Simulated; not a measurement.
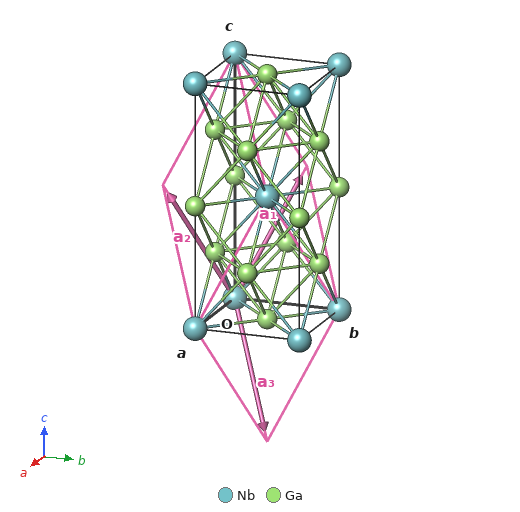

The conventional cell (thin) and a primitive cell (coloured, vectors a₁, a₂, a₃). Crystal: NbGa3, a calculation's input that goes back to an entry of the Crystallography Open Database (an earlier step may have relaxed or displaced it). All values are computed from the atomic coordinates in the standard setting (tolerance 0.002 Å).

a = 3.793 Å, b = 3.793 Å, c = 8.705 Å, α = 90.00°, β = 90.00°, γ = 90.00°.

> What is the centring, and how are the primitive vectors built?

I, body-centred tetragonal, with lattice points at (0, 0, 0), (1/2, 1/2, 1/2). a₁ = −1/2 a + 1/2 b + 1/2 c; a₂ = 1/2 a − 1/2 b + 1/2 c; a₃ = 1/2 a + 1/2 b − 1/2 c.

> Give the primitive cell's size and content.

Edges 5.112, 5.112, 5.112 Å; angles 136.45°, 136.45°, 63.28°; volume 62.62 Å³, 1/2 of the conventional cell; 4 of its 8 atoms.

Cost: the run behind this (4 atoms in its input) took 6.6 min on one thread (processor not recorded). The program was a development build.
